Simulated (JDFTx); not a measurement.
Geometry relaxation, with input and output: ZrO2 (part 2 of 2)

ZrO2 (Fm-3m, 3 atoms in the cell); Kohn-Sham DFT of a periodic cell, LDA, PseudoDojo-SR-LDA-0.4.1-standard, no spin polarisation (JDFTx 1.7.0 (patched build)); cutoff 1142.88 eV, 9×9×9 k-mesh, fermi-dirac of 0.05 eV. The structure derives from a Materials Project entry.

Geometry of the input (Å; fractional positions):
```
0.0000  2.5451  2.5451
2.5451  0.0000  2.5451
2.5451  2.5451  0.0000
Zr 0.0000  0.0000  0.0000
O  0.7500  0.7500  0.7500
O  0.2500  0.2500  0.2500
```

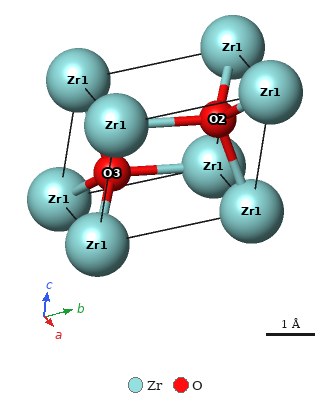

Figure 1. The geometry at step 2 of the log (ball-and-stick view of the cell of the calculation, seen slightly off an axis; atoms are numbered from 1 in the order of the input).

The program's output, continued
```
-------- Electronic minimization -----------
Will mix electronic density at each iteration.
	FillingsUpdate:  mu: +0.488053609  nElectrons: 24.000000
	FillingsUpdate:  mu: +0.505521278  nElectrons: 24.000000
SCF: Cycle:  0   F: -79.822525194456830   dF: -1.416e-04   |Residual|: 1.707e-02   |deigs|: 2.032e-04
	FillingsUpdate:  mu: +0.509546604  nElectrons: 24.000000
SCF: Cycle:  1   F: -79.822836828720867   dF: -3.116e-04   |Residual|: 4.387e-03   |deigs|: 2.392e-03
	FillingsUpdate:  mu: +0.508668136  nElectrons: 24.000000
SCF: Cycle:  2   F: -79.822857896611779   dF: -2.107e-05   |Residual|: 9.247e-04   |deigs|: 4.695e-04
	FillingsUpdate:  mu: +0.508559757  nElectrons: 24.000000
SCF: Cycle:  3   F: -79.822858225389439   dF: -3.288e-07   |Residual|: 3.000e-04   |deigs|: 9.987e-05
	FillingsUpdate:  mu: +0.508584218  nElectrons: 24.000000
SCF: Cycle:  4   F: -79.822858281189269   dF: -5.580e-08   |Residual|: 2.241e-04   |deigs|: 1.272e-05
	FillingsUpdate:  mu: +0.508617278  nElectrons: 24.000000
SCF: Cycle:  5   F: -79.822858307079869   dF: -2.589e-08   |Residual|: 6.459e-05   |deigs|: 1.821e-05
	FillingsUpdate:  mu: +0.508632566  nElectrons: 24.000000
SCF: Cycle:  6   F: -79.822858307026067   dF: +5.380e-11   |Residual|: 5.541e-05   |deigs|: 1.243e-05
	FillingsUpdate:  mu: +0.508623336  nElectrons: 24.000000
SCF: Cycle:  7   F: -79.822858309232970   dF: -2.207e-09   |Residual|: 6.193e-06   |deigs|: 7.018e-06
	FillingsUpdate:  mu: +0.508622058  nElectrons: 24.000000
SCF: Cycle:  8   F: -79.822858309211796   dF: +2.117e-11   |Residual|: 9.056e-06   |deigs|: 7.669e-07
	FillingsUpdate:  mu: +0.508623072  nElectrons: 24.000000
SCF: Cycle:  9   F: -79.822858309252837   dF: -4.104e-11   |Residual|: 3.640e-06   |deigs|: 8.404e-07
	FillingsUpdate:  mu: +0.508623610  nElectrons: 24.000000
SCF: Cycle: 10   F: -79.822858309263211   dF: -1.037e-11   |Residual|: 3.615e-07   |deigs|: 3.496e-07
SCF: Converged (|Delta E|<1.000000e-09 for 2 iters).

Setting wave functions to eigenvectors of Hamiltonian
# Lattice vectors:
R =
[            0      4.74622      4.74622  ]
[      4.74622            0      4.74622  ]
[      4.74622      4.74622            0  ]
unit cell volume = 213.833

# Strain tensor in Cartesian coordinates:
[    -0.013155            0            0  ]
[            0    -0.013155            0  ]
[            0            0    -0.013155  ]

# Stress tensor in Cartesian coordinates [Eh/a0^3]:
[ -5.66562e-06            0            0  ]
[            0 -5.66562e-06            0  ]
[            0            0 -5.66562e-06  ]

# Ionic positions in lattice coordinates:
ion Zr   0.000000000000000  -0.000000000000000   0.000000000000000 1
ion O   0.750000000000000   0.750000000000000   0.750000000000000 1
ion O   0.250000000000000   0.250000000000000   0.250000000000000 1

# Forces in Cartesian coordinates:
force Zr  -0.000000000000000   0.000000000000000  -0.000000000000000 1
force O  -0.000000000000000   0.000000000000000  -0.000000000000000 1
force O  -0.000000000000000  -0.000000000000000   0.000000000000000 1

# Energy components:
   Eewald =      -68.4622770917802939
       EH =       13.0476839691195057
     Eloc =      -46.7160253427783374
      Enl =       -0.1309344319416956
      Exc =      -18.3521322044609718
 Exc_core =        4.1073924545772869
       KE =       36.6834343380012911
-------------------------------------
     Etot =      -79.8228583092632107
       TS =        0.0000000000000020
-------------------------------------
        F =      -79.8228583092632107

LatticeMinimize: Iter:   2  F: -79.822858309263211  |grad|_K:  3.463e-04  alpha:  1.000e+00  linmin:  1.000e+00

#--- Lowdin population analysis ---
# oxidation-state Zr +1.419
# oxidation-state O -0.665 -0.665

-------- Electronic minimization -----------
Will mix electronic density at each iteration.
	FillingsUpdate:  mu: +0.508623610  nElectrons: 24.000000
	FillingsUpdate:  mu: +0.508305368  nElectrons: 24.000000
SCF: Cycle:  0   F: -79.822858584016586   dF: -5.602e-08   |Residual|: 2.716e-04   |deigs|: 6.992e-08
	FillingsUpdate:  mu: +0.508239931  nElectrons: 24.000000
SCF: Cycle:  1   F: -79.822858676378090   dF: -9.236e-08   |Residual|: 5.178e-05   |deigs|: 3.930e-05
	FillingsUpdate:  mu: +0.508250006  nElectrons: 24.000000
SCF: Cycle:  2   F: -79.822858679341692   dF: -2.964e-09   |Residual|: 1.924e-05   |deigs|: 5.474e-06
	FillingsUpdate:  mu: +0.508252712  nElectrons: 24.000000
SCF: Cycle:  3   F: -79.822858679490736   dF: -1.490e-10   |Residual|: 3.846e-06   |deigs|: 1.682e-06
	FillingsUpdate:  mu: +0.508252063  nElectrons: 24.000000
SCF: Cycle:  4   F: -79.822858679522454   dF: -3.172e-11   |Residual|: 8.139e-07   |deigs|: 3.345e-07
SCF: Converged (|Delta E|<1.000000e-09 for 2 iters).

Setting wave functions to eigenvectors of Hamiltonian
# Lattice vectors:
R =
[            0      4.74717      4.74717  ]
[      4.74717            0      4.74717  ]
[      4.74717      4.74717            0  ]
unit cell volume = 213.961

# Strain tensor in Cartesian coordinates:
[   -0.0129578            0            0  ]
[            0   -0.0129578            0  ]
[            0            0   -0.0129578  ]

# Stress tensor in Cartesian coordinates [Eh/a0^3]:
[ -1.20365e-07            0            0  ]
[            0 -1.20365e-07            0  ]
[            0            0 -1.20365e-07  ]

# Ionic positions in lattice coordinates:
ion Zr   0.000000000000000  -0.000000000000000   0.000000000000000 1
ion O   0.750000000000000   0.750000000000000   0.750000000000000 1
ion O   0.250000000000000   0.250000000000000   0.250000000000000 1

# Forces in Cartesian coordinates:
force Zr   0.000000000000000  -0.000000000000000  -0.000000000000000 1
force O   0.000000000000000   0.000000000000000  -0.000000000000000 1
force O   0.000000000000000  -0.000000000000000   0.000000000000000 1

# Energy components:
   Eewald =      -68.4485986319589159
       EH =       13.0523326594432003
     Eloc =      -46.7327363263994542
      Enl =       -0.1305000250037956
      Exc =      -18.3513121036438847
 Exc_core =        4.1073924546059857
       KE =       36.6805632934344032
-------------------------------------
     Etot =      -79.8228586795224544
       TS =        0.0000000000000020
-------------------------------------
        F =      -79.8228586795224544

LatticeMinimize: Iter:   3  F: -79.822858679522454  |grad|_K:  7.361e-06  alpha:  1.000e+00  linmin: -1.000e+00

#--- Lowdin population analysis ---
# oxidation-state Zr +1.420
# oxidation-state O -0.665 -0.665

-------- Electronic minimization -----------
Will mix electronic density at each iteration.
	FillingsUpdate:  mu: +0.508252063  nElectrons: 24.000000
	FillingsUpdate:  mu: +0.508245538  nElectrons: 24.000000
SCF: Cycle:  0   F: -79.822858679626279   dF: -5.286e-12   |Residual|: 1.702e-06   |deigs|: 2.145e-09
	FillingsUpdate:  mu: +0.508245085  nElectrons: 24.000000
SCF: Cycle:  1   F: -79.822858679677026   dF: -5.075e-11   |Residual|: 3.042e-06   |deigs|: 2.808e-07
SCF: Converged (|Delta E|<1.000000e-09 for 2 iters).

Setting wave functions to eigenvectors of Hamiltonian
# Lattice vectors:
R =
[            0      4.74719      4.74719  ]
[      4.74719            0      4.74719  ]
[      4.74719      4.74719            0  ]
unit cell volume = 213.963

# Strain tensor in Cartesian coordinates:
[   -0.0129538            0            0  ]
[            0   -0.0129538            0  ]
[            0            0   -0.0129538  ]

# Stress tensor in Cartesian coordinates [Eh/a0^3]:
[ -3.02042e-08            0            0  ]
[            0 -3.02042e-08            0  ]
[            0            0 -3.02042e-08  ]

# Ionic positions in lattice coordinates:
ion Zr  -0.000000000000000  -0.000000000000000   0.000000000000000 1
ion O   0.750000000000000   0.750000000000000   0.750000000000000 1
ion O   0.250000000000000   0.250000000000000   0.250000000000000 1

# Forces in Cartesian coordinates:
force Zr  -0.000000000000000  -0.000000000000000   0.000000000000000 1
force O   0.000000000000000  -0.000000000000000  -0.000000000000000 1
force O  -0.000000000000000  -0.000000000000000   0.000000000000000 1

# Energy components:
   Eewald =      -68.4483231046776837
       EH =       13.0524225564741716
     Eloc =      -46.7330711612174881
      Enl =       -0.1304858502603196
      Exc =      -18.3512944744076307
 Exc_core =        4.1073924546063818
       KE =       36.6805008998055229
-------------------------------------
     Etot =      -79.8228586796770259
       TS =        0.0000000000000020
-------------------------------------
        F =      -79.8228586796770259

LatticeMinimize: Iter:   4  F: -79.822858679677026  |grad|_K:  1.847e-06  alpha:  1.000e+00  linmin: -1.000e+00
LatticeMinimize: Converged (|Delta F|<1.000000e-06 for 2 iters).

#--- Lowdin population analysis ---
# oxidation-state Zr +1.420
# oxidation-state O -0.665 -0.665

Dumping 'run.eigStats' ...
	eMin: -1.293487 at state 0 ( [ +0.000000 +0.000000 +0.000000 ] spin 0 )
	HOMO: +0.457621 at state 24 ( [ +0.000000 +0.444444 -0.444444 ] spin 0 )
	mu  : +0.508245
	LUMO: +0.582970 at state 0 ( [ +0.000000 +0.000000 +0.000000 ] spin 0 )
	eMax: +0.950197 at state 24 ( [ +0.000000 +0.444444 -0.444444 ] spin 0 )
	HOMO-LUMO gap: +0.125349
	Optical gap  : +0.143825 at state 0 ( [ +0.000000 +0.000000 +0.000000 ] spin 0 )
Done!
```

Trajectory as extended XYZ (Å, eV, eV/Å), 5 frames, from step=0 to step=4
```
3
Lattice="0.0000 2.5451 2.5451 2.5451 0.0000 2.5451 2.5451 2.5451 0.0000" Properties=species:S:1:pos:R:3:forces:R:3 step=0 energy=-2172.05063
Zr    0.0000    0.0000    0.0000    0.0000   0.0000   0.0000
O     3.8176    3.8176    3.8176    0.0000   0.0000   0.0000
O     1.2725    1.2725    1.2725    0.0000   0.0000   0.0000
3
Lattice="0.0000 2.5399 2.5399 2.5399 0.0000 2.5399 2.5399 2.5399 0.0000" Properties=species:S:1:pos:R:3:forces:R:3 step=1 energy=-2172.06195
Zr    0.0000    0.0000    0.0000    0.0000   0.0000   0.0000
O     3.8099    3.8099    3.8099    0.0000   0.0000   0.0000
O     1.2700    1.2700    1.2700    0.0000   0.0000   0.0000
3
Lattice="0.0000 2.5116 2.5116 2.5116 0.0000 2.5116 2.5116 2.5116 0.0000" Properties=species:S:1:pos:R:3:forces:R:3 step=2 energy=-2172.09063
Zr    0.0000    0.0000    0.0000    0.0000   0.0000   0.0000
O     3.7674    3.7674    3.7674    0.0000   0.0000   0.0000
O     1.2558    1.2558    1.2558    0.0000   0.0000   0.0000
3
Lattice="0.0000 2.5121 2.5121 2.5121 0.0000 2.5121 2.5121 2.5121 0.0000" Properties=species:S:1:pos:R:3:forces:R:3 step=3 energy=-2172.09064
Zr    0.0000    0.0000    0.0000    0.0000   0.0000   0.0000
O     3.7681    3.7681    3.7681    0.0000   0.0000   0.0000
O     1.2560    1.2560    1.2560    0.0000   0.0000   0.0000
3
Lattice="0.0000 2.5121 2.5121 2.5121 0.0000 2.5121 2.5121 2.5121 0.0000" Properties=species:S:1:pos:R:3:forces:R:3 step=4 energy=-2172.09064
Zr    0.0000    0.0000    0.0000    0.0000   0.0000   0.0000
O     3.7682    3.7682    3.7682    0.0000   0.0000   0.0000
O     1.2561    1.2561    1.2561    0.0000   0.0000   0.0000
```

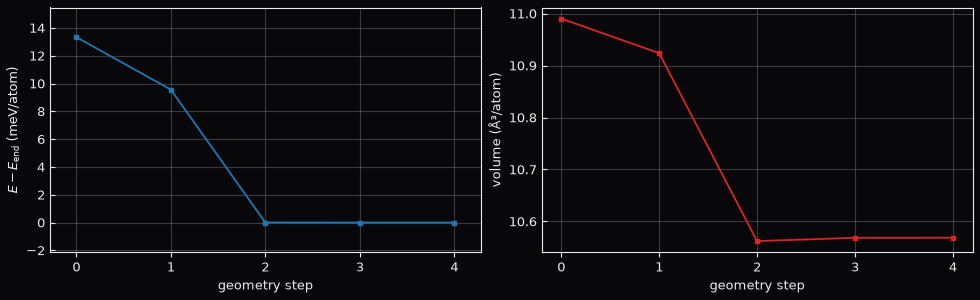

Figure 2. Progress of the relaxation, step by step (steps are counted from 0).

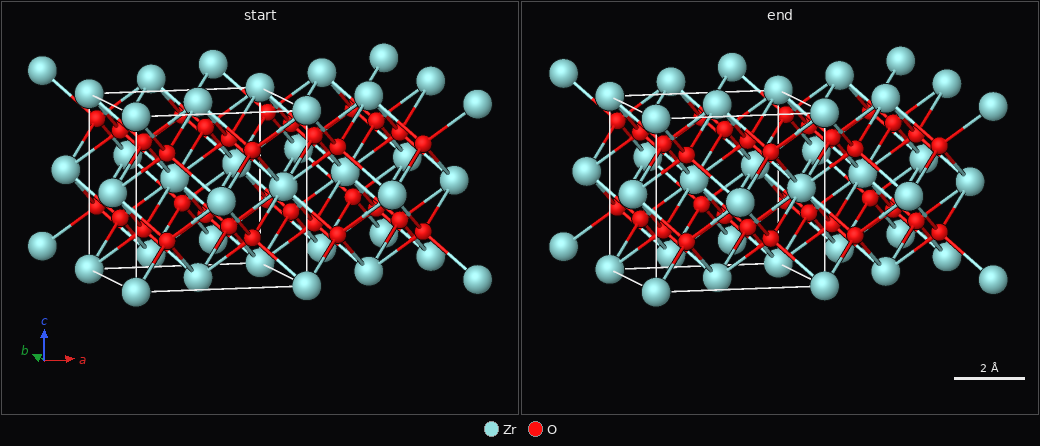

Figure 3. Before (left) and after (right) the relaxation, at one scale (ball-and-stick view of the cell 4 times as large as that of the calculation, set on its symmetry axes, repeated 2 × 2 × 1, seen slightly off an axis). Over 4 geometry steps the energy falls by 13.3 meV per atom. All forces vanish by symmetry, so only the cell relaxes. The atoms keep their places relative to the cell (all moves are under 0.005 Å). The volume changes by −3.8 %, with a = b = c 5.090 → 5.024 Å (−1.3 %). Distances before and after: Zr1–O2 2.204 → 2.176 Å. The space group stays Fm-3m (No. 225). (Atoms are counted from 1 in the order of the input.)

Results in brief

- outcome: converged
- space group (tolerance 0.01 Å): Fm-3m (225)
- electrons treated: 24
- free energy: −2172.0906 eV
- gap on the k-point mesh: 3.41 eV
- pressure: 0.00 GPa
- final volume: 31.71 Å³
- largest force (length of the vector) at the end: under 0.001 eV/Å
- final cell: a = 3.553 Å, b = 3.553 Å, c = 3.553 Å, α = 60.00°, β = 60.00°, γ = 60.00°

Hardware: one thread of Arm Neoverse V1. The host was shared with other jobs.
